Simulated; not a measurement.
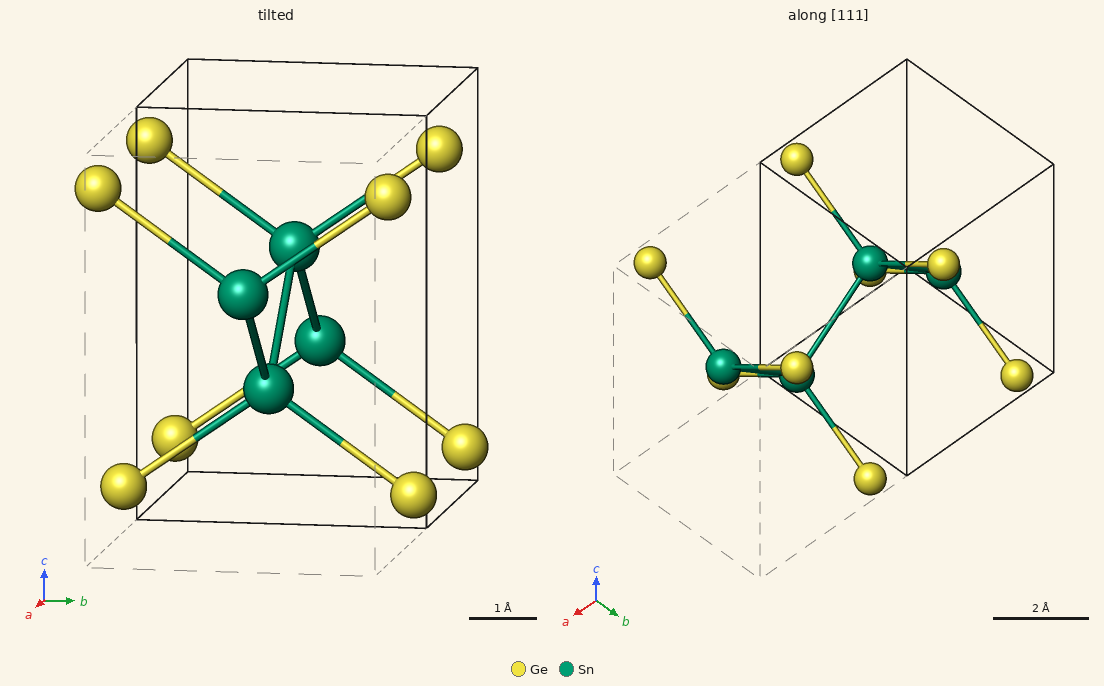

View slightly off an axis and along [111], drawn as a ball-and-stick model. The structure is repeated 2×1×1 times; solid lines mark one conventional unit cell. Cell: a = 4.368 Å, b = 4.407 Å, c = 6.260 Å, α = 90.00°, β = 90.00°, γ = 90.00°.

Describe the arrangement of the atoms.

The structure is one of SnGe. The structure has Pmma (No. 51) symmetry and a primitive orthorhombic lattice. Atoms per cell: 4 (2 Sn, 2 Ge). The neighbours of Ge are two Sn and two Ge in a tetrahedral arrangement (about 2.7 Å to Sn, 2.6 Å to Ge). Each Sn atom is coordinated by two Sn and two Ge in a tetrahedral arrangement (about 2.8 Å to Sn, 2.7 Å to Ge). The bonds build a three-dimensional framework.

The model was built from a structure listed in the Materials Project, with elements exchanged, so it need not be a known form of the compound. A relaxation with the program, DFT PBE, scalar-relativistic, plane waves, PAW gave the geometry drawn.

The PBE cell relaxation behind this (4 atoms in its input) took 4.1 min of wall time on one thread of Arm Neoverse V2, with a peak memory of 0.78 GiB. The host was shared, and the program was a development build.
